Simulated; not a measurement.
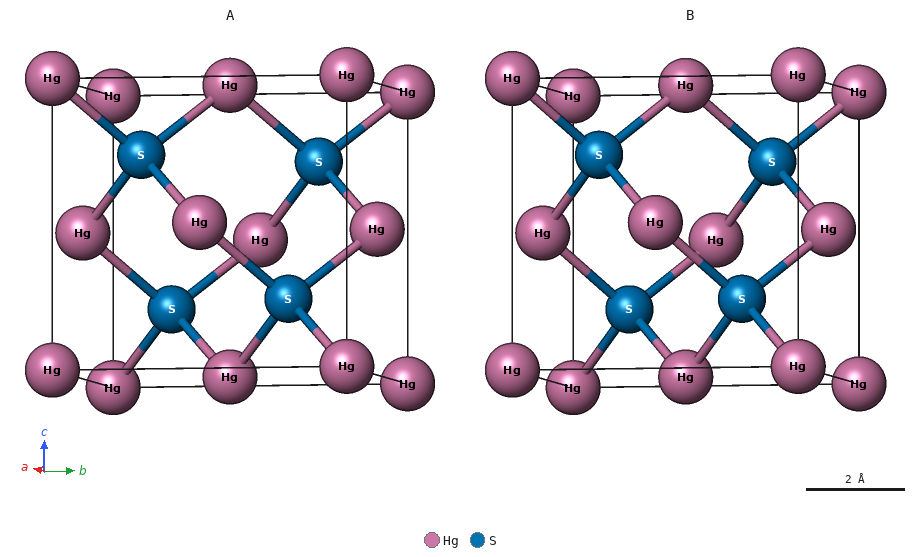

Two geometries of crystalline HgS (built on the HgS-type type): one is the relaxed structure, the other was perturbed away from it. A ball-and-stick model of the conventional cell (4 times the calculation's cell), seen from a free direction. Lengths and directions refer to the drawn axes.

Theory: DFT PBE, spin-orbit coupling, plane waves, PAW. (plane-wave cutoff 420 eV; k-point mesh 10 × 10 × 10; occupations gaussian; smearing width 0.05 eV; spin-orbit)

Q: Which one is perturbed?

A: Structure A is the perturbed one. The cell is strained by +3.0 % along b and none across it (volume +3.0 %), the atoms keeping their fractional coordinates. No relaxation follows. It costs 4.6 meV per atom. Pressure: 0.0 GPa before, −1.4 GPa after. The principal stresses (compression positive) are −1.8 GPa along b and −1.3 GPa across it. All forces vanish by symmetry. The gap on the k-mesh: 0.09 eV before, 0.07 eV after. Some distances before and after: Hg–S 2.584 → 2.610 Å. The space group (tolerance 0.01 Å) goes from F-43m (No. 216) to I-4m2 (No. 119).

Of two timed runs behind this (PBE single point with spin-orbit coupling; inputs of 2 atoms), the shorter took 4.8 s of wall time and the longer 10 s, on 4 threads of Arm Neoverse V2. The hosts were shared, so the times are rough. The program was a development build.
